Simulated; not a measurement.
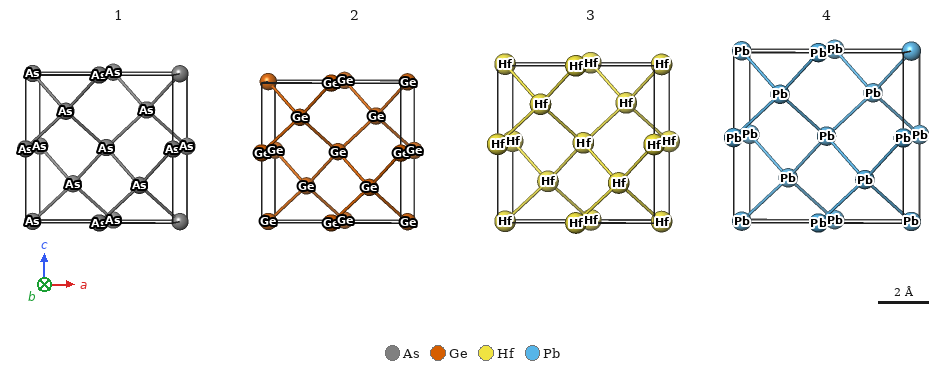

One structure type (space group Fd-3m for the parent) with different elements on its sites, each relaxed in cell and atoms to zero pressure (within 0.1 GPa). Style: ball-and-stick. Shown: the conventional cell (4 times the calculation's cell), from a free direction. Lengths and directions refer to the drawn axes.

Theory: DFT PBEsol, scalar-relativistic, plane waves, PAW. Settings: plane-wave cutoff 420 eV; occupations gaussian; smearing width 0.1 eV; no spin polarisation. The k-mesh is chosen for each cell (12×12×12, 10×10×10).

> Give the formulas, and rank the crystals by volume per atom, smallest first.

2 = Ge (22.8 Å³), 1 = As (27.0 Å³), 3 = Hf (32.4 Å³), 4 = Pb (41.3 Å³).

Timing: 4 of the runs behind this (PBEsol cell relaxation) took 6.6 to 34 s of wall time each, on one thread of Arm Neoverse V2 or Intel Xeon Platinum 8259CL (Skylake/Cascade Lake). Shared hosts; development build.
